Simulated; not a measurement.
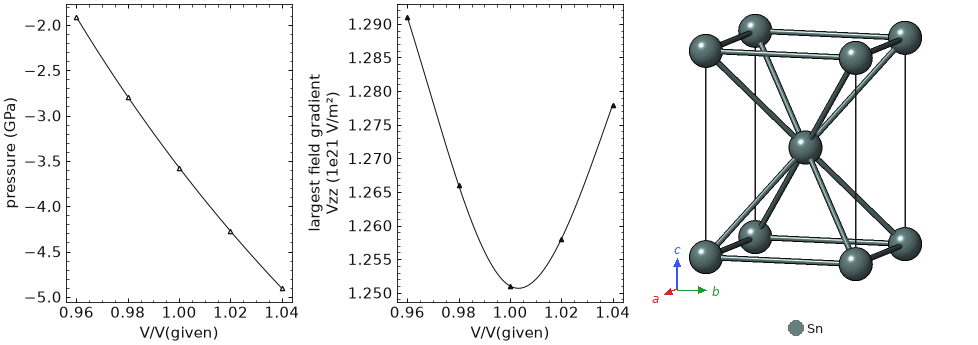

**Figure.** Pressure and largest field gradient Vzz against V/V(given) for Sn, space group Immm (No. 71). The conventional cell is drawn beside the plot.

V(given) is 28.67 Å³/atom.

The pressure falls from −1.914 GPa at V/V(given) 0.96 to −4.906 GPa at 1.04. The largest field gradient Vzz goes from 1.291 1e21 V/m² at V/V(given) 0.96 to 1.278 1e21 V/m² at 1.04, not monotonically, with a low of 1.251 1e21 V/m² at 1.00.

Method: periodic Kohn-Sham DFT of a crystal at fixed atoms, scaled to the stated factor times the given cell; pressure positive in compression. Level: PBEsol.

| setting | value |
| --- | --- |
| method | frozen-core PAW |
| relativity | scalar |
| k mesh | 16×16×16 |
| occupations | Fermi–Dirac |
| smearing width | 0.03 eV |
| wave cutoff | 420 eV |
| PAW set | soft_2 |

Starting cell:
```
Sn
1.0
    -1.72654    1.77555    2.33834
     1.72654   -1.77555    2.33834
     1.72654    1.77555   -2.33834
Sn
1
Direct
  0.00000 0.00000 0.00000
```

Note: PAW files made with PBE; field gradient without spin-orbit coupling on heavy atoms; no gap: field gradients move with the k mesh; the volumes run don't bracket the minimum of the energy, so any equilibrium value is extrapolated; the atomic fractions, and in a volume scan the shape, are frozen while scaling, which makes layered, chain and framework solids too stiff.

Run times: 5 timed runs behind this took 11 to 19 s of wall time each (median 12 s), on one thread (processor not recorded). The program was a development build.
